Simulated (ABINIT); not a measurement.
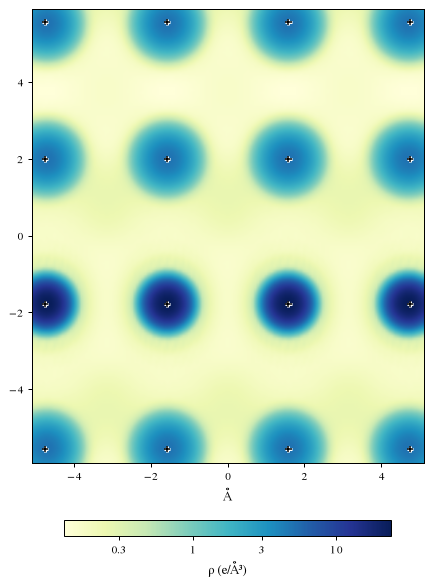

The valence charge density (pseudo) on a plane through atoms (crosses mark nuclei in the plane).

Level of theory: Kohn-Sham DFT of a periodic cell, PBE, JTH PAW PBE v2.0 (ABINIT 10.8.3).

Candidates:
A. SbPd, a = 4.08 Å, b = 4.08 Å, c = 5.59 Å, α = 90.00°, β = 90.00°, γ = 120.00°. Space group P6₃/mmc; computed pressure about 6 GPa in this cell.
B. ZnCo3C, a = 3.73 Å, b = 3.73 Å, c = 3.73 Å, α = 90.00°, β = 90.00°, γ = 90.00°. Space group Pm-3m; a cell that goes back to a database of computed crystals (as listed there, or changed since), not necessarily the ambient phase; spin-polarised.
C. Hf2Cu, a = 3.17 Å, b = 3.17 Å, c = 11.13 Å, α = 90.00°, β = 90.00°, γ = 90.00°. Space group I4/mmm; not relaxed (largest force 0.7 eV/Å).

### Which system is this?

Candidate C: Hf2Cu on the (100) plane of the conventional cell, which holds Hf and Cu. Cu–Cu (3.17 Å): ρ at the midpoint is about 0.16 e/Å³. Hf–Hf (3.17 Å): ρ at the midpoint is about 0.19 e/Å³.

Time and hardware: 3 timed runs behind this (PBE single point; inputs of 3 to 5 atoms) took 5.1 to 21 min of wall time each, on one thread of Arm Neoverse V1 or Arm Neoverse V2. Launch command: `abinit run.abi > log 2>&1`. The hosts were shared with other jobs, which can slow a run.
